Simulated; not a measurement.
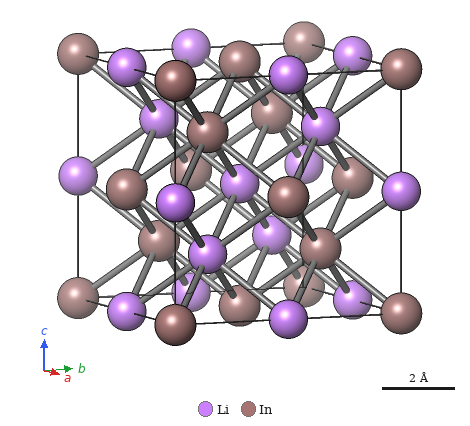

Ball-and-stick representation of a periodic structure, projected slightly off an axis. The conventional unit cell is outlined; an atom on or near a face, edge or corner is repeated at each equivalent position. Cell: a = 6.90 Å, b = 6.90 Å, c = 6.90 Å, α = 90.00°, β = 90.00°, γ = 90.00°.

The structure comes from a structure as deposited in the Crystallography Open Database. Earlier steps of the study may have refined or changed the cell and positions. It was run through an electronic-structure code as a DFT input.

Summary of the structure:

Answer. This is LiIn. The symmetry is that of Fd-3m (No. 227), on a face-centred cubic lattice. The cell holds 16 atoms (8 Li, 8 In), Z = 8. Li is coordinated by four Li and four In in a cubic arrangement (about 3.0 Å to Li, 3.0 Å to In). Each In atom has four Li and four In in a cubic arrangement (about 3.0 Å to Li, 3.0 Å to In) around it. The bonds build a three-dimensional framework.

Theory: DFT PBE, scalar-relativistic, plane waves, PAW. Numerical settings: a 420 eV plane-wave basis, k-points about 0.13 Å⁻¹ apart, Gaussian smearing of 0.1 eV, no spin polarisation.

Classify it as metallic or gapped, with the value.

Answer. A metal: bands cross the Fermi level.

What net charge does each kind of atom have (Bader)?

Answer. Li +0.85 e; In -0.85 e.

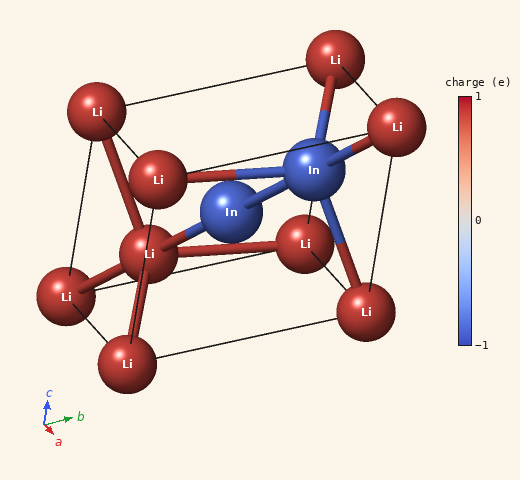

The atoms coloured by those charges. The run's cell of 4 atoms is drawn, so axes and origin can differ from the first picture.

Is the structure relaxed at this level of theory?

Answer. Yes. All forces vanish to within 0.01 eV/Å. The pressure is 0.0 GPa, close to zero.

The PBE single point behind this (4 atoms in its input) took 63 s on one thread (processor not recorded). Launch command: `dft run input.yaml --threads 1 --pin off --max-ram 2560MiB --backend cpu --events-out ev --progress --plain --runs-dir out`. The program was a development build.
